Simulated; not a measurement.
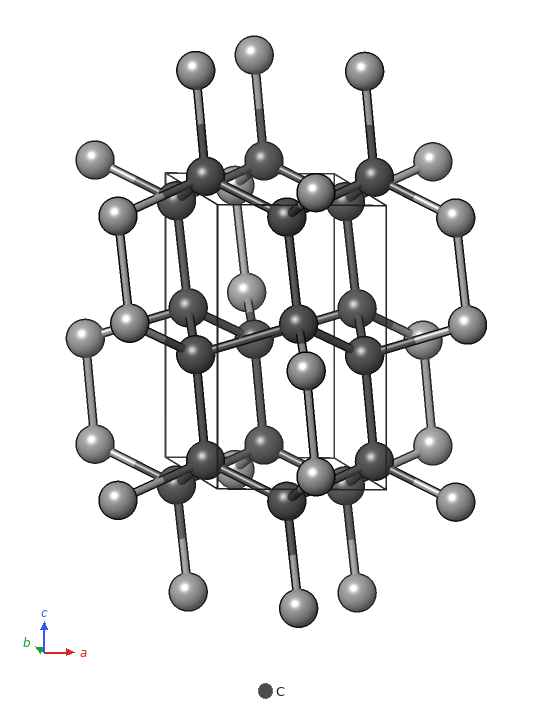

The crystal in a ball-and-stick representation, seen slightly off an axis. Thin lines show the conventional unit cell, with boundary atoms drawn in all their periodic places. Atoms outside the box are added where they are bonded to one inside, in fainter colours.

C, space group Cc (No. 9), a = 2.46 Å, b = 4.16 Å, c = 4.09 Å, α = 90.00°, β = 91.45°, γ = 90.00°.

Setup: DFT PBE, scalar-relativistic, plane waves, PAW; wavefunction cutoff 420 eV, k-points about 0.26 Å⁻¹ apart, Gaussian smearing of 0.02 eV, no spin polarisation.

> How large a gap does the method give, if there is one?

A semiconductor at this level, with a gap of 1.14 eV on the k-mesh (the true edges may lie between mesh points, so the gap can be somewhat smaller).

> How far is the cell from zero pressure?

The computed pressure is 56.8 GPa (compressed: it would expand). The stress isn't hydrostatic: its largest component is 65.6 GPa in size.

The model was built from an entry, possibly a prediction, of the Crystallography Open Database. The cell was then strained or its atoms displaced on purpose. The program was used for an electronic-structure calculation on it.

At this level of theory the cell isn't at rest (compressed, at 57 GPa and force components up to 8.9 eV/Å), so its distances can differ from those at equilibrium, the more so the softer the solid.

The PBE single point behind this (4 atoms in its input) took 5 s of wall time on one thread (processor not recorded). The program was a development build.
